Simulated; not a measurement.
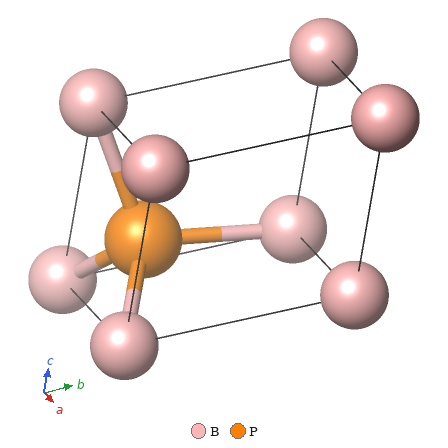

System: substitution (removed B, added Be) in BP. The picture shows the cell.

Structure:
```xyz
2
Lattice="0.0000 2.2741 2.2741 2.2741 0.0000 2.2741 2.2741 2.2741 0.0000" Properties=species:S:1:pos:R:3 pbc="T T T"
B     0.0000    0.0000    0.0000
P     1.1370    1.1370    1.1370
```

Computed with an electronic-structure code: charge states of a point defect in a periodic supercell, each relaxed, energies over the elements' standard states with the Fermi level at the host's valence band top, point-charge and potential alignment terms added, no band filling term, levels over that top; plane waves with PAW datasets; energies extrapolated to zero smearing. Level: PBE, allowed.

| setting | value |
| --- | --- |
| host atoms in supercell | 32 |
| wave cutoff | 420 eV |
| k mesh | 2×2×2 |
| occupations | Gaussian |
| smearing width | 0.01 eV |
| k shift | (0.5, 0.5, 0.5) (mesh steps) |
| start displacement | 0 Å |
| defect kind | substitution |
| removed element | B |
| added element | Be |
| defect place | (0, 0, 0) (fraction of the host cell vector) |
| host gap | 1.249 eV |
| static dielectric xx yy zz | (9.26, 9.26, 9.26) |

Predict the formation energy of each charge state against the Fermi level.

Of the charges run, −1 is the lowest at every Fermi level in the gap, so no transition level between them lies inside it. Of the charges run, the lowest is −1 at the valence band top, −1 at mid-gap and −1 at the conduction band bottom, 1.25 eV higher. With the Fermi level at mid-gap the formation energy is 0.7 eV against the elements' standard states.

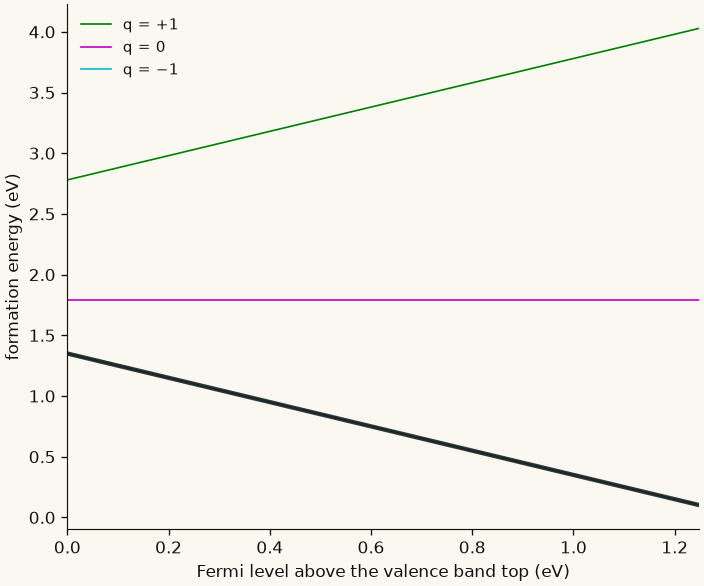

The thick line follows the lowest charge state; the axis spans the host's computed gap.

Note: charged cell in a neutralising background; coarse k mesh; fractional moment from partly filled bands; narrow smearing for a metal; potential alignment in doubt; small supercell; symmetry that the supercell leaves at the site kept.

Wall-clock times with 32 atoms in the input: PBE single point, 1.7 s on 4 threads of Arm Neoverse V2; PBE relaxation (3 runs), 11 to 27 s each on 4 threads of Arm Neoverse V1. Launch command: `dft run input.yaml --threads 4 --pin off --max-ram 6144MiB --backend cpu --events-out ev --progress --plain --runs-dir out`. The times give a sense of scale, and aren't a controlled comparison. The machines were shared with other jobs. The program was a development build.
